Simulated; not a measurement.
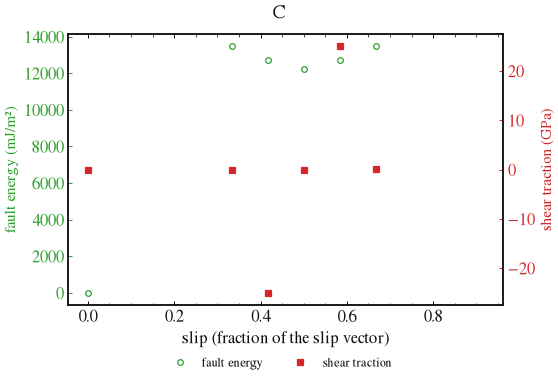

The picture above shows the fault energy and shear traction against slip for C, space group P6_3/mmc (No. 194).

Starting cell:
```yaml
crystal:
  lattice:
    - [-2.51156, 0.00000, 0.00000]
    - [-1.25578, -2.17508, 0.00000]
    - [0.00000, 0.00000, 12.54107]
  atoms:
    - { symbol: C, position: [0.33333, 0.33333, 0.93756] }
    - { symbol: C, position: [0.33333, 0.33333, 0.27089] }
    - { symbol: C, position: [0.33333, 0.33333, 0.60423] }
    - { symbol: C, position: [0.66667, 0.66667, 0.10423] }
    - { symbol: C, position: [0.66667, 0.66667, 0.43756] }
    - { symbol: C, position: [0.66667, 0.66667, 0.77089] }
    - { symbol: C, position: [0.33333, 0.33333, 0.06241] }
    - { symbol: C, position: [0.33333, 0.33333, 0.39574] }
    - { symbol: C, position: [0.33333, 0.33333, 0.72907] }
    - { symbol: C, position: [0.66667, 0.66667, 0.22907] }
    - { symbol: C, position: [0.66667, 0.66667, 0.56241] }
    - { symbol: C, position: [0.66667, 0.66667, 0.89574] }
```

Method: rigid slide of a crystal across a plane by tilting cell vector c, one fault a cell, unrelaxed, by plane-wave density functional theory with PAW datasets, free energies less that of the undisturbed cell; scalar-relativistic. Level: PBE, no spin polarisation.

- wave cutoff: 420 eV
- k mesh: 10×10×2
- occupations: Gaussian
- smearing width: 0.05 eV
- k shift: (0, 0, 0) (mesh steps)
- start: relaxed
- height of the cut: 0 (fraction of cell vector c)
- slip vector: (1, 1) (multiples of cell vectors a and b)

The points at slip 0.5833, 0.6667, 0.75, 0.8333 and 0.9167 follow from computed ones by symmetry.

The points at slip 0.0833, 0.1667, 0.2500, 0.7500, 0.8333 and 0.9167 are left out of the plot. What values does the calculation give there?

```csv
slip (fraction of the slip vector),fault energy (mJ/m²),shear traction (GPa)
0.0833,1431.2,79
0.1667,5538.8,142
0.2500,10979.6,140
0.7500,10979.6,-140
0.8333,5538.8,-142
0.9167,1431.2,-79
```

Limits of the calculation: gap closes along the scan on a mesh chosen for the insulator.

Cost: 7 of the runs behind this (PBE single point; inputs of 12 atoms) took 1.7 to 7 s of wall time each (median 5.9 s), on 2 threads of Arm Neoverse V2. Launch command: `dft run input.yaml --threads 2 --pin off --max-ram 5120MiB --backend cpu --events-out ev --progress --plain --runs-dir out`. The hosts were shared with other jobs. The program was a development build.
